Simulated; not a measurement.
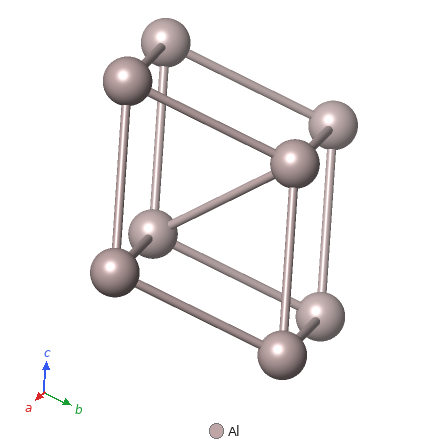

System: Al, space group Im-3m (No. 229). The picture shows the cell.

Structure:
```
CELL_PARAMETERS angstrom
-1.59122 1.59122 1.59122
1.59122 -1.59122 1.59122
1.59122 1.59122 -1.59122
ATOMIC_POSITIONS crystal
Al 0.00000 0.00000 0.00000
```

How it was computed, with an electronic-structure code: biaxial strain in the xy plane and strain along z of a crystal, fractional coordinates fixed, by plane-wave density functional theory with PAW datasets, free energies less that of the undisturbed cell, pressure positive in compression. Level: PBEsol, no spin polarisation.

- wave cutoff: 420 eV
- k mesh: 20×20×20
- occupations: Gaussian
- smearing width: 0.15 eV
- k shift: (0, 0, 0) (mesh steps)
- start: as given

Describe the result: the map of the energy change and pressure over strain zz and strain xx = yy. The grid: strain zz −0.05, −0.025, 0, 0.025, 0.05 ; strain xx = yy −0.05, −0.025, 0, 0.025, 0.05.

At the origin a neighbouring grid point lies 6 meV/atom lower, so the given structure isn't at the minimum of this landscape. The energy change is least, −12 meV/atom, at strain zz of −0.05 and strain xx = yy of 0.05, and largest, 141 meV/atom, at strain zz of −0.05 and strain xx = yy of −0.05. The pressure is least, −6.62 GPa, at strain zz of 0.05 and strain xx = yy of 0.05, and largest, 19.63 GPa, at strain zz of −0.05 and strain xx = yy of −0.05.

Energy change (meV/atom); rows strain xx = yy, columns strain zz:
```tsv
	-0.05	-0.025	0	0.025	0.05
-0.05	141	99	64	33	7
-0.025	66	42	21	4	-9
0	18	7	0	-4	-5
0.025	-6	-6	-2	4	14
0.05	-12	-2	12	27	44
```

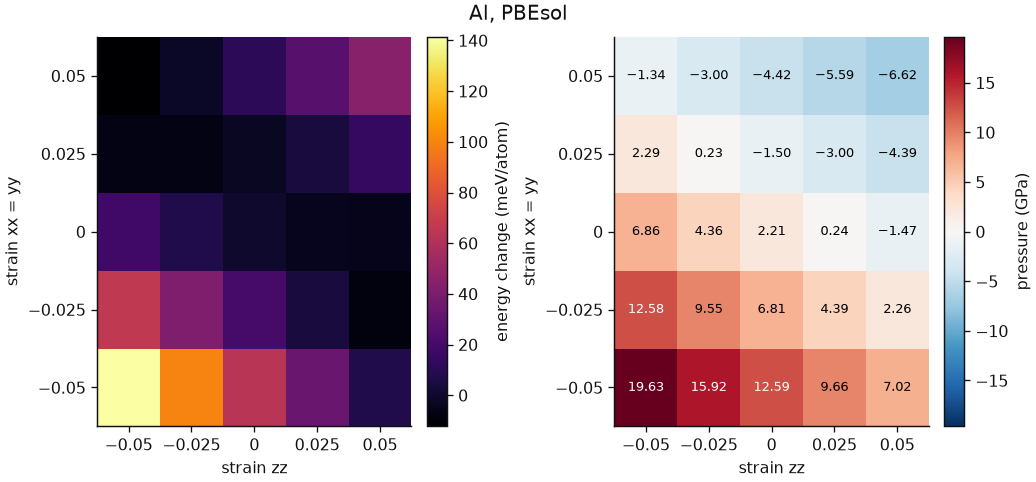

Limits of the calculation: reference crystal is not relaxed.

Timing: 25 of the runs behind this (PBEsol single point) took 2 to 11 s of wall time each (median 8 s), on one thread of Intel Xeon at 2.5 GHz (Skylake/Cascade Lake) or Intel Xeon at 2.7 GHz. Launch command: `dft run input.yaml --threads 1 --pin off --max-ram 2560MiB --backend cpu --events-out ev --progress --plain --runs-dir out`. The hosts were shared, and the program was a development build.
